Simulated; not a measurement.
System: HgTe, space group P3_121 (No. 152).

Structure:
```yaml
crystal:
  lattice:
    - [4.51291, 0.00000, 0.00000]
    - [-2.25646, 3.90830, 0.00000]
    - [0.00000, 0.00000, 10.15632]
  atoms:
    - { symbol: Hg, position: [0.35569, 0.35569, 0.00000] }
    - { symbol: Hg, position: [0.00000, 0.64431, 0.66667] }
    - { symbol: Hg, position: [0.64431, 0.00000, 0.33333] }
    - { symbol: Te, position: [0.45872, 0.45872, 0.50000] }
    - { symbol: Te, position: [0.00000, 0.54128, 0.16667] }
    - { symbol: Te, position: [0.54128, 0.00000, 0.83333] }
```

Method: deformation of a crystal at fixed volume, lengths along the axis scaled against those across it, fractional coordinates fixed, by plane-wave density functional theory with PAW datasets, free energies less that of the undisturbed cell; scalar-relativistic. Level: PBEsol, no spin polarisation.

wave cutoff 420 eV; k mesh 12×12×4; occupations Gaussian; smearing width 0.03 eV; k shift (0, 0, 0) (mesh steps); start relaxed; path axial; axis direction (0, 0, 1) (Cartesian unit vector).

Describe the result: the energy change against relative axial ratio. The relative axial ratio takes the values 0.85, 0.92, 1.00, 1.10, 1.20.

The energy change is 35.67 meV/atom at relative axial ratio 0.85 and 58.43 meV/atom at 1.20; the lowest computed point is at relative axial ratio 1.00 (0.00 meV/atom), and no other minimum shows among the points.

| axial ratio relative to the start | energy change (meV/atom) |
| --- | --- |
| 0.85 | 35.67 |
| 0.92 | 10.04 |
| 1.00 | 0.00 |
| 1.10 | 15.29 |
| 1.20 | 58.43 |

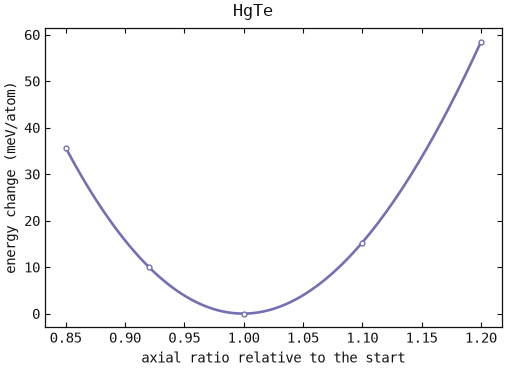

Limits of the calculation: gap closes along the scan on a mesh chosen for the insulator; narrow smearing for a metal; the atomic fractions, and in a volume scan the shape, are frozen while scaling, which makes layered, chain and framework solids too stiff.

Timing: 5 of the runs behind this (PBEsol single point; inputs of 6 atoms) took 90 s to 2.3 min of wall time each (median 99 s), on one thread of Intel Xeon at 2.5 GHz (Skylake/Cascade Lake). Launch command: `dft run input.yaml --threads 1 --pin off --max-ram 2560MiB --backend cpu --events-out ev --progress --plain --runs-dir out`. The hosts were shared, and the program was a development build.
